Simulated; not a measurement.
# What a change does: single-point calculation on Nb

System: Nb (Fm-3m, 1 atom in the cell).
Method of run A: DFT PBEsol, scalar-relativistic, plane waves, PAW, no spin polarisation.

The structure derives from an entry of the Crystallography Open Database. Text and figures count atoms from 1; the logs count them from 0 in places.

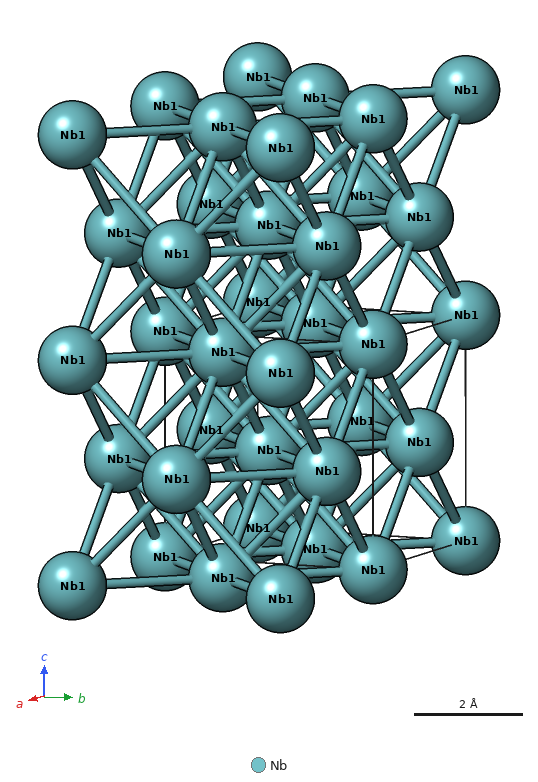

Fig. 1: The structure (ball-and-stick view of the cell 4 times as large as that of the calculation, set on its symmetry axes, repeated 2 × 1 × 2, seen slightly off an axis; atoms are numbered from 1 in the order of the input).

**Input, run A**
```yaml
crystal:
  lattice:
    - [0.0, 2.115, 2.115]
    - [2.115, 0.0, 2.115]
    - [2.115, 2.115, 0.0]
  atoms:
    - { symbol: Nb, position: [0.0, 0.0, 0.0] }
basis:
  ecutwfc: 420
  fft_grid_basis: typed
kpoints:
  mp_grid: { grid: [14, 14, 14] }
hamiltonian:
  xc: pbesol
scf:
  occupations: { method: gaussian, width: 0.05 }
output:
  forces: true
  stress: true
  eigenvalues: true
  bader: true
  write_density: true
  volumetric_format: npy
  elf: true
```

Launched with:
```bash
dft run input.yaml --threads 1 --pin off --max-ram 2560MiB --backend cpu --events-out ev --progress --plain --runs-dir out
```

Hardware: 1 thread of Arm Neoverse V1, 24 GiB of memory available, shared host.

**Output, shortened to warnings, some set-up lines, iterations and results (run A)**
```
Basis set: ecut = 420 eV, 339 PW (Γ), exchange–correlation on 40×40×40 points (8 copies of the dense FFT grid, shifted against one another)
Symmetry: 48 space group operations
k-points: 104 of 2744
Initial density: superposition of atomic densities (neutral atoms: chi_scale 0, normalization atom), corrected by the library's trained network
[...]
SCF iter   1: F=—  HF=-4495.087819 eV  |F-HF|=—  |Δ(HF+E_count)|=         —  Δρ=4.25e-3  dr2=1.77e-3  ethr=1.77e-3  ⟨swp⟩=5.1  Hψ=6777  notcnv=0
SCF iter   2: F=—  HF=-4495.087376 eV  |F-HF|=—  |Δ(HF+E_count)|=   4.43e-4  Δρ=1.96e-3  dr2=1.82e-4  ethr=1.36e-5  ⟨swp⟩=2.4  Hψ=2475  notcnv=0
SCF iter   3: F=—  HF=-4495.087394 eV  |F-HF|=—  |Δ(HF+E_count)|=   1.85e-5  Δρ=6.43e-4  dr2=1.99e-5  ethr=1.40e-6  ⟨swp⟩=1.0  Hψ=1100  notcnv=0
SCF iter   4: F=—  HF=-4495.087398 eV  |F-HF|=—  |Δ(HF+E_count)|=   3.67e-6  Δρ=3.91e-5  dr2=1.02e-7  ethr=1.53e-7  ⟨swp⟩=1.4  Hψ=1356  notcnv=0
SCF iter   5: F=-4495.087398 eV  HF=-4495.087398 eV  |F-HF|=2.55e-11  |Δ(HF+E_count)|=   4.45e-8  Δρ=2.48e-6  dr2=3.61e-10  ethr=7.88e-10  ⟨swp⟩=2.0  Hψ=1717  notcnv=0
SCF iter   6: F=-4495.087398 eV  HF=-4495.087398 eV  |F-HF|=0.00e0  |Δ(HF+E_count)|=  7.64e-11  Δρ=3.88e-7  dr2=4.56e-12  ethr=2.78e-12  ⟨swp⟩=2.4  Hψ=3585  notcnv=0
SCF 1 converged in 6 iterations: F = -4495.087398 eV  dr2 = 4.56e-12
SCF converged after 6 iterations
Free energy (F): -4495.087398 eV
Harris-Foulkes:  -4495.087398 eV  (|F-HF|=0.00e0)
Internal energy: -4495.084980 eV  (E = F + TS)
E sigma→0 (E₀):  -4495.086189 eV
Entropy (-TS):   -0.002418 eV (-2.418 meV/atom)
Fermi energy:    17.002498 eV
--- Per-component energies (eV) ---
  E_band       = -81.599146
  E_kinetic    = 393.300064
  E_local      = -723.317172  (includes V_loc(G=0)·N_el)
  E_nonlocal   = 121.303949
  E_hartree    = 223.699090
  E_xc         = -173.800384
  E_vxc        = -211.588634  (∫ρ·V_xc dr)
  E_paw        = -3017.612240  (= ΣΔE_a)
  E_vpaw       = -108.695548  (= ΣTr[D̂ρ^β])
  E_aug_tail   = 0.000007  (compensation charges beyond the density's cutoff)
  E_ewald      = -1318.847003
  E_core_change = 0.188709  (= ΣΔE_core)
  E_smearing   = -0.002418  (= −TS)
  E_closure    = -0.000000  (closes the sum)
  Σ components = -4495.087398   (vs F -4495.087398, Δ=0.00e0)
--- Forces (eV/Å), atoms counted from 1 ---
  atom   1  Nb     0.00000000     0.00000000     0.00000000
  max |Σ_I F_I| component: 3.08e-32 eV/Å
--- Stress (GPa, compression-positive) ---
       -6.984684      -0.000000       0.000000
       -0.000000      -6.984684      -0.000000
       -0.000000      -0.000000      -6.984684
  P = ⅓ Tr σ = -6.9847 GPa (-69.847 kbar)
--- Bader charges: 1 site ---
  site symbol  charge [e]  shift [e]
     0     Nb      0.0000     0.0000
  estimated error of the sums over rays = 7.8e-7 e
```

Run B used a changed input.

**The two runs side by side**

| quantity | run A | run B |
| --- | --- | --- |
| outcome | converged | converged |
| free energy per atom (eV) | −4495.0874 | −4486.5307 |
| energy per atom, smearing taken to zero (eV) | −4495.0862 | −4486.5298 |
| gap on the mesh (eV) | 0.00 | 0.00 |
| pressure (GPa) | −6.98 | −26.36 |
| largest force (eV/Å) | 0.000 | 0.000 |
| SCF iterations | 6 | 6 |
| irreducible k-points | 104 | 104 |
| plane waves at Γ | 339 | 339 |
| wall time (shared host) | 3.8 s | 3.6 s |

Which change of the input explains these differences?

The change (lines with − go, lines with + come):
```diff
+total_charge: -0.5
-  elf: true
```

The total energies belong to different systems, so their difference says nothing on which is more stable or more accurate. The pressure goes from −6.98 to −26.36 GPa. A charged cell is computed with a uniform neutralising background, so its energy and pressure depend on the cell and aren't those of a real crystal. The number of SCF iterations is the same.

**Output, shortened to warnings, some set-up lines, iterations and results (run B)**
```
Basis set: ecut = 420 eV, 339 PW (Γ), exchange–correlation on 40×40×40 points (8 copies of the dense FFT grid, shifted against one another)
Symmetry: 48 space group operations
k-points: 104 of 2744
Initial density: superposition of atomic densities (neutral atoms scaled as one to the charged cell's electrons: chi_scale 0, normalization atom), corrected by the library's trained network
[...]
SCF iter   1: F=—  HF=-4486.953730 eV  |F-HF|=—  |Δ(HF+E_count)|=         —  Δρ=6.98e-2  dr2=1.00e0  ethr=1.77e-3  ⟨swp⟩=5.0  Hψ=6616  notcnv=0
SCF iter   2: F=—  HF=-4486.614499 eV  |F-HF|=—  |Δ(HF+E_count)|=   3.39e-1  Δρ=3.21e-2  dr2=2.25e-1  ethr=1.77e-3  ⟨swp⟩=2.8  Hψ=3045  notcnv=0  defer=22
SCF iter   3: F=—  HF=-4486.529914 eV  |F-HF|=—  |Δ(HF+E_count)|=   8.46e-2  Δρ=2.70e-3  dr2=9.62e-4  ethr=1.67e-3  ⟨swp⟩=2.1  Hψ=2184  notcnv=0  defer=22
SCF iter   4: F=—  HF=-4486.530723 eV  |F-HF|=—  |Δ(HF+E_count)|=   8.09e-4  Δρ=2.39e-4  dr2=2.99e-6  ethr=7.13e-6  ⟨swp⟩=2.1  Hψ=1821  notcnv=0  defer=21
SCF iter   5: F=—  HF=-4486.530728 eV  |F-HF|=—  |Δ(HF+E_count)|=   4.86e-6  Δρ=2.34e-5  dr2=2.27e-8  ethr=2.22e-8  ⟨swp⟩=2.2  Hψ=1808  notcnv=0  defer=20
SCF iter   6: F=-4486.530728 eV  HF=-4486.530728 eV  |F-HF|=4.46e-11  |Δ(HF+E_count)|=   2.08e-9  Δρ=6.28e-7  dr2=8.39e-11  ethr=1.68e-10  ⟨swp⟩=3.2  Hψ=3822  notcnv=0
SCF 1 converged in 6 iterations: F = -4486.530728 eV  dr2 = 8.39e-11
SCF converged after 6 iterations
Free energy (F): -4486.530728 eV
Harris-Foulkes:  -4486.530728 eV  (|F-HF|=4.46e-11)
Internal energy: -4486.528865 eV  (E = F + TS)
E sigma→0 (E₀):  -4486.529796 eV
Entropy (-TS):   -0.001863 eV (-1.863 meV/atom)
Fermi energy:    17.257783 eV
--- Per-component energies (eV) ---
  E_band       = -72.464436
  E_kinetic    = 405.533212
  E_local      = -724.964944  (includes V_loc(G=0)·N_el)
  E_nonlocal   = 123.956170
  E_hartree    = 226.504807
  E_xc         = -179.772573
  E_vxc        = -219.416935  (∫ρ·V_xc dr)
  E_paw        = -3019.127249  (= ΣΔE_a)
  E_vpaw       = -110.581344  (= ΣTr[D̂ρ^β])
  E_aug_tail   = 0.000007  (compensation charges beyond the density's cutoff)
  E_ewald      = -1318.847003
  E_core_change = 0.188709  (= ΣΔE_core)
  E_smearing   = -0.001863  (= −TS)
  E_closure    = -0.000000  (closes the sum)
  E_deformation_potential = -12.412569  (in the stress; not in F)
  Σ components = -4486.530728   (vs F -4486.530728, Δ=0.00e0)
--- Forces (eV/Å), atoms counted from 1 ---
  atom   1  Nb     0.00000000     0.00000000     0.00000000
  max |Σ_I F_I| component: 6.16e-32 eV/Å
--- Stress (GPa, compression-positive) ---
      -26.359427       0.000000       0.000000
        0.000000     -26.359427      -0.000000
       -0.000000       0.000000     -26.359427
  P = ⅓ Tr σ = -26.3594 GPa (-263.594 kbar)
--- Bader charges: 1 site ---
  site symbol  charge [e]  shift [e]
     0     Nb     -0.5000     0.0000
  estimated error of the sums over rays = 8.1e-7 e
```

For run A: The cell is under a tension of 7.0 GPa at this level, so it is not at its volume of zero pressure.
